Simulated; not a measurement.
A structure file:

```xyz
2
Lattice="2.6718 0.0000 0.0000 -1.3359 2.3139 0.0000 0.0000 0.0000 4.3635" Properties=species:S:1:pos:R:3 pbc="T T T"
Cu    0.0000    1.5426    1.0909
Cu    1.3359    0.7713    3.2726
```

> Interpret the file: composition, symmetry and coordination.

The element is copper. Its lattice is primitive hexagonal, its space group P6_3/mmc (No. 194). It adopts the structure known as hexagonal close-packed (Mg type). The cell holds two atoms. Cu is coordinated by twelve Cu in an anticuboctahedral arrangement at 2.67 Å. The bonds build a three-dimensional framework.

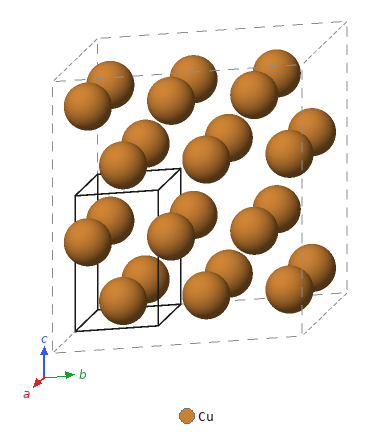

Drawn in the spheres-only manner and seen slightly off an axis. The drawing covers 2×3×2 cells, and the solid lines enclose one conventional unit cell.

The initial geometry was a structure listed in the Materials Project. Later steps of the study changed the cell or its atoms. It went into a calculation with the program.

At this level of theory the cell isn't at rest (stretched, at -19 GPa), so its distances can differ from those at equilibrium, the more so the softer the solid.

Timing: the PBEsol single point behind this (2 atoms in its input) took 4.4 s on one thread of AMD EPYC 9R45 (Zen 5), with a peak memory of 0.5 GiB. The command was `dft run input.yaml --threads 1 --pin off --max-ram 2560MiB --backend cpu --events-out ev --progress --plain --runs-dir out`. The host was shared with other jobs. The program was a development build.
